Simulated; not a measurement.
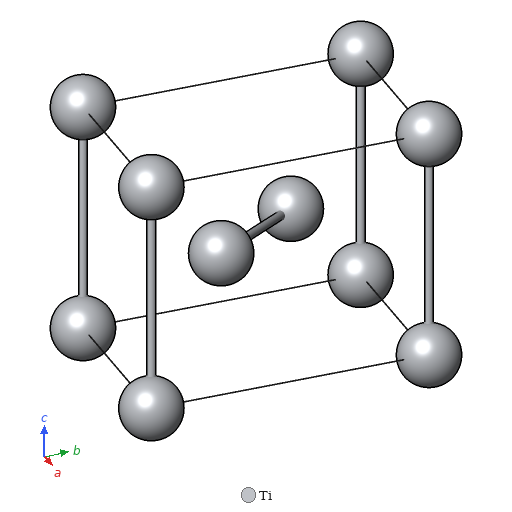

System: Ti, space group P6/mmm (No. 191). The picture shows the cell.

Structure:
```xyz
3
Lattice="4.5680 0.0000 0.0000 -2.2840 3.9560 0.0000 0.0000 0.0000 2.8246" Properties=species:S:1:pos:R:3 pbc="T T T"
Ti    0.0000    0.0000    0.0000
Ti    0.0000    2.6373    1.4123
Ti    2.2840    1.3187    1.4123
```

Input of one of the runs behind the figure:
```
crystal:
  lattice:
    - [4.5680217014, 0.0, 0.0]
    - [-2.2840108507, 3.9560228385, 0.0]
    - [0.0, 0.0, 2.8245629376]
  atoms:
    - { symbol: Ti, position: [0.0, 0.0, 0.0] }
    - { symbol: Ti, position: [0.3333333333, 0.6666666667, 0.5] }
    - { symbol: Ti, position: [0.6666666667, 0.3333333333, 0.5] }
basis:
  ecutwfc: 500
kpoints:
  mp_grid: { grid: [12, 12, 18] }
hamiltonian:
  xc: r2scan
scf:
  occupations: { method: gaussian, width: 0.1 }
output:
  forces: true
  stress: true
  eigenvalues: true
```

Launched with:
```bash
dft run input.yaml --threads 1 --pin off --max-ram 2560MiB --backend cpu --events-out ev --progress --plain --runs-dir out
```

Computed with an electronic-structure code: energy, stress and cell of a relaxed crystal along a series of strains, atoms and what the cell freedom names relaxed within the symmetry; stress is positive in compression; plane waves with PAW datasets, Γ-centred k mesh; energies extrapolated to zero smearing. Level: r2SCAN, no spin polarisation.

| setting | value |
| --- | --- |
| wave cutoff | 500 eV |
| k mesh | 12×12×18 |
| occupations | Gaussian |
| smearing width | 0.1 eV |
| strain kind | stretch along c with a and b held |
| cell freedom | cell held, only c stretched |

Describe the result: the energy change and stress zz against strain. The strain takes the values −3, −2, −1, 0, 1, 2, 3 %.

The energy rises on both sides of the starting structure, which is therefore the lowest of these points. The energy change is 13.49 meV/atom at strain −3 % and 12.42 meV/atom at 3 %; the lowest computed point is at strain 0 % (0.00 meV/atom), in a single well. The stress zz falls from 8.82 GPa at strain −3 % to −7.38 GPa at 3 %, and changes sign near 0 %. The solid is metallic at every point.

| strain (%) | energy change (meV/atom) | stress zz (GPa) |
| --- | --- | --- |
| −3 | 13.49 | 8.82 |
| −2 | 5.83 | 5.71 |
| −1 | 1.39 | 2.77 |
| 0 | 0.00 | −0.01 |
| 1 | 1.49 | −2.63 |
| 2 | 5.69 | −5.09 |
| 3 | 12.42 | −7.38 |

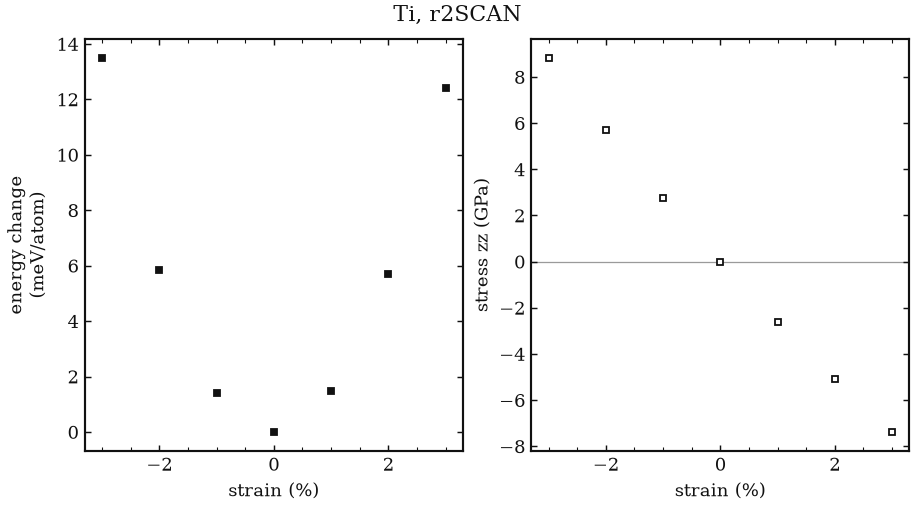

Caveats: lies under the reference phase in this functional.

Timing: 7 timed runs behind this (r2SCAN single point; inputs of 3 atoms) needed 19 to 32 s of wall time each (median 24 s), on one thread of Arm Neoverse V1 or Intel Xeon Platinum 8488C (Sapphire Rapids). The hosts were shared, and the program was a development build.
